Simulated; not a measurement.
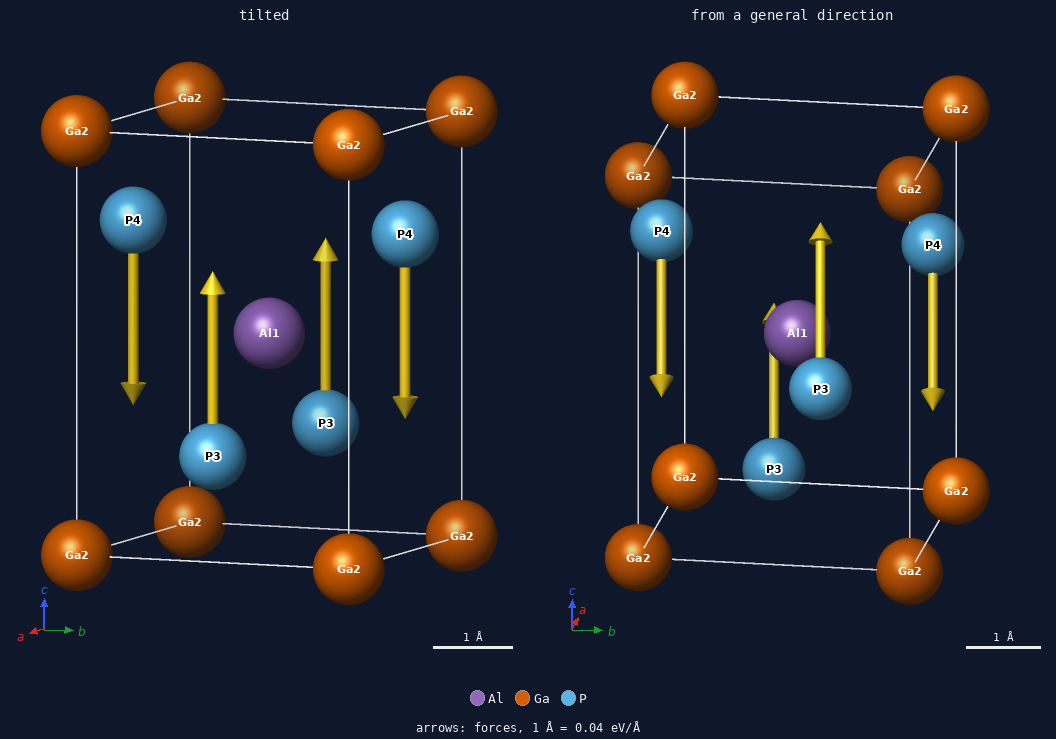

An orthographic spheres-only view of the structure, slightly off an axis and from a general direction. The wireframe shows the simulation cell. The arrows are the computed forces on the atoms.

System: AlGaP2. Results below were computed with an electronic-structure code, DFT, PBE, plane waves, PAW; the settings were 420 eV cutoff, a 6×6×6 k-point grid, Fermi-Dirac smearing of 0.02 eV, no spin polarisation.

> Is this an equilibrium geometry?

No. The atoms still feel forces of up to about 0.079 eV/Å, above a usual threshold of 0.01 to 0.03 eV/Å.

> Which atom is furthest from force balance?

P3 and P4, about 0.079 eV/Å.

Provenance: a structure listed in the Materials Project. The cell was then strained or its atoms displaced on purpose. It was run through an electronic-structure code as a DFT input.

Run time: the PBE single point behind this (4 atoms in its input) took 1.6 s (wall time) on 4 threads of Intel Xeon Platinum 8488C (Sapphire Rapids), with a peak memory of 0.48 GiB. The host was shared with other jobs. The program was a development build.
